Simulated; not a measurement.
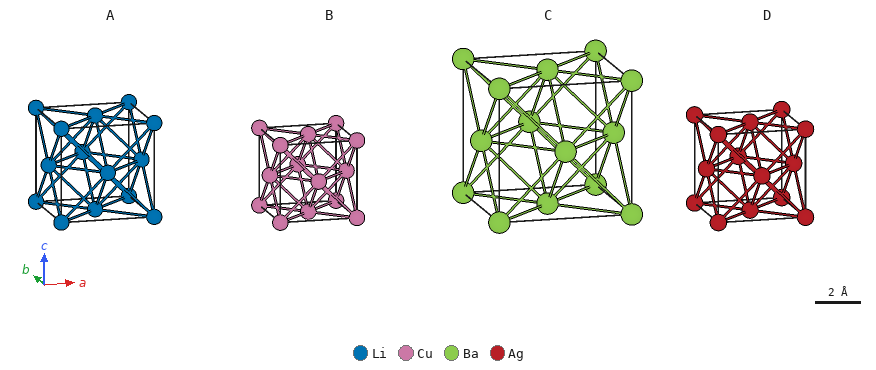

One structure type (space group Fm-3m for the parent) with different elements on its sites, each relaxed in cell and atoms to zero pressure (within 0.1 GPa). The picture is a ball-and-stick view of the conventional cell (4 times the calculation's cell), seen slightly off an axis. Lengths and directions refer to the drawn axes.

The calculation used an electronic-structure code, DFT PBEsol, scalar-relativistic, plane waves, PAW. Set-up: plane-wave cutoff 420 eV; occupations gaussian; smearing width 0.1 eV; no spin polarisation. The k-mesh is chosen for each cell (16×16×16, 20×20×20, 12×12×12, 18×18×18).

**Give the formulas, and rank the crystals by volume per atom, smallest first.**

B = Cu (11.3 Å³), D = Ag (16.7 Å³), A = Li (20.2 Å³), C = Ba (58.5 Å³).

Time and hardware: 4 of the runs behind this (PBEsol cell relaxation) took 4.5 to 15 s of wall time each, on one thread of Arm Neoverse V2 or Intel Xeon Platinum 8259CL (Skylake/Cascade Lake). The hosts were shared, so the times are rough. The program was a development build.
